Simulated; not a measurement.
# GeSe: the cost of one run

Program: an electronic-structure code. Level of theory: DFT PBE+D3(BJ), scalar-relativistic, plane waves, PAW. These are calculated values, not measurements.

3 further runs of the same task are left out: 1 that didn't finish, 2 set aside as unsound or not needed.

## (1) The starting structure

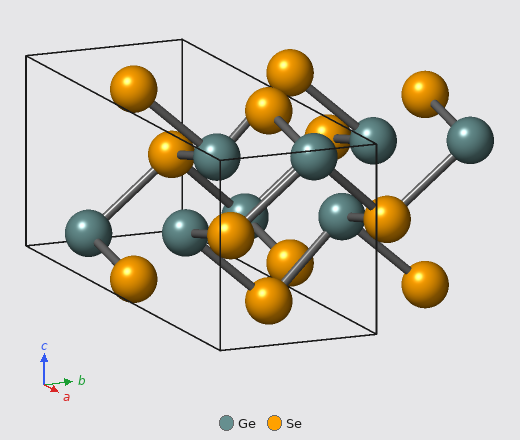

The starting structure, seen slightly off an axis (germanium teal, selenium orange). 1×2×1 cells are drawn.

Structure file:

```
Ge Se
1.0
    10.83300    0.00000    0.00000
     0.00000    3.83550    0.00000
     0.00000    0.00000    4.39540
Ge Se
4 4
Cartesian
  4.1056 2.8766 2.6869
  1.3109 0.9589 0.4892
  9.5221 2.8766 3.9062
  6.7274 0.9589 1.7085
  1.5870 2.8766 2.1872
  3.8295 0.9589 4.3849
  7.0035 2.8766 0.0105
  9.2460 0.9589 2.2082
```

The structure comes from the Crystallography Open Database.

## (7) The grid

Atoms count from 1 in the order of the input.

The upper layer of a bilayer is slid over the lower one; relaxed at each slide: nothing; the origin of the map has Se6 above Se3; the distance between the facing planes is held at 3.31 Å.

The axes are (1) slide of the upper layer along the first cell vector, from Se6 above Se3: 8 values from 0.000 to 0.875, periodic; (2) slide of the upper layer along the second cell vector, from Se6 above Se3: 8 values from 0.000 to 0.875, periodic.

Nothing else is relaxed. Points are written as (first, second).

The two vectors of the plane (Å): (3.963, 0.000, 0.000); (0.000, 4.234, 0.000).

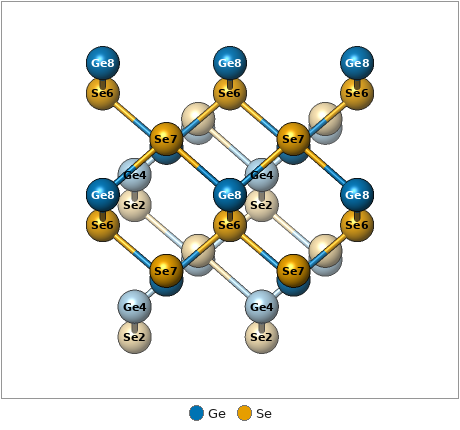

The geometry at (2/8, 0/8) of the map's two axes.

(The set-up runs are not shown.)

## (8) Grid point (2/8, 0/8) of the map's two axes

input.yaml reads:

```yaml
crystal:
  lattice:
    - [3.9628572388, 0.0, 0.0]
    - [0.0, 4.2334888418, 0.0]
    - [0.0, 0.0, 22.7020383865]
  atoms:
    - { symbol: Ge, position: [0.75, 0.5989649116, 0.2021365129] }
    - { symbol: Se, position: [0.25, 0.017485733, 0.1982200859] }
    - { symbol: Se, position: [0.75, 0.517485733, 0.3127921411] }
    - { symbol: Ge, position: [0.25, 0.0989649116, 0.3088757141] }
    - { symbol: Ge, position: [1.5, 1.0989649116, 0.4625104535] }
    - { symbol: Se, position: [1.0, 0.517485733, 0.4585940265] }
    - { symbol: Se, position: [1.5, 1.017485733, 0.5731660816] }
    - { symbol: Ge, position: [1.0, 0.5989649116, 0.5692496546] }
basis:
  ecutwfc: 420
kpoints:
  mp_grid: { grid: [7, 6, 1] }
hamiltonian:
  xc: pbe
  pseudopotentials: { kind: paw, paw: { folder: soft_1 } }
  dispersion: d3bj
scf:
  occupations: { method: gaussian, width: 0.05 }
output:
  forces: true
  eigenvalues: true
efield:
  axis: 3
  dipole_correction: true
  ramp_width: 0.04
```

On the command line:

```
$ dft run input.yaml --threads 2 --pin off --max-ram 6144MiB --backend cpu --events-out ev --progress --plain --runs-dir out
```

Q: Estimate wall time and peak memory on 2 threads of Intel Xeon Platinum 8488C (Sapphire Rapids), shared host.

About 35 s, with a peak of 0.92 GiB.
